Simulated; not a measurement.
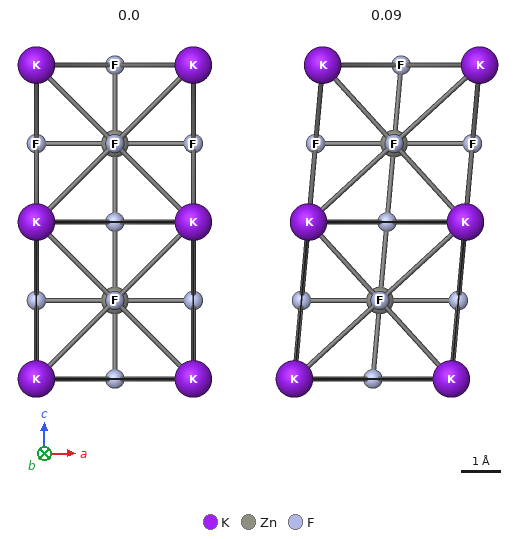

A crystal of KZnF$_{3}$ (set up in Pm-3m), under shear of c along a (cell held, atoms fixed by symmetry), with energies (extrapolated to zero smearing) counted from the relaxed crystal, which is the row at zero. The picture shows the first and the last member. The picture is a ball-and-stick view of the cell of the calculation, repeated 1 × 1 × 2 with one cell outlined, seen along the b axis.

Computed with an electronic-structure code: DFT PBEsol, scalar-relativistic, plane waves, PAW. Settings: plane-wave cutoff 420 eV; k-point mesh 6 × 6 × 6; occupations gaussian; smearing width 0.02 eV; no spin polarisation.

```tsv
strain	energy (meV/atom)	a (Å)	c (Å)
0.0	0.00	4.052	4.052
0.015	0.36	4.052	4.052
0.03	1.30	4.052	4.054
0.045	?	?	?
0.06	5.07	4.052	4.059
0.09	11.44	4.052	4.068
```

### Estimate the missing row from the others, and compare with the calculation.

A parabola through three neighbouring rows (0.015, 0.03, 0.06) gives, with Lagrange weights, (−0.3333)(0.36) + (1.0000)(1.30) + (0.3333)(5.07) = 2.87 meV/atom. The calculation gives 2.88 meV/atom (a = 4.052 Å, c = 4.056 Å). The estimate is 0.01 meV/atom too low. From the first member to the last: F–K 2.865 → 2.997 Å, F–K 2.865 → 2.739 Å, F–K 2.865 → 2.871 Å.

The whole series:

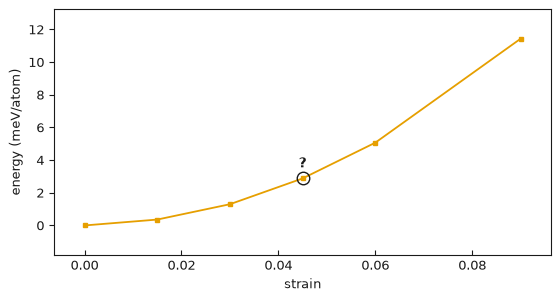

Cost: 6 of the runs behind this (PBEsol single point; inputs of 5 atoms) needed 2.1 to 6.2 s of wall time each (median 6.1 s), on one thread of Arm Neoverse V2. Launch command: `dft run input.yaml --threads 1 --pin off --max-ram 2560MiB --backend cpu --events-out ev --progress --plain --runs-dir out`. The hosts were shared, so the times are rough. The program was a development build.
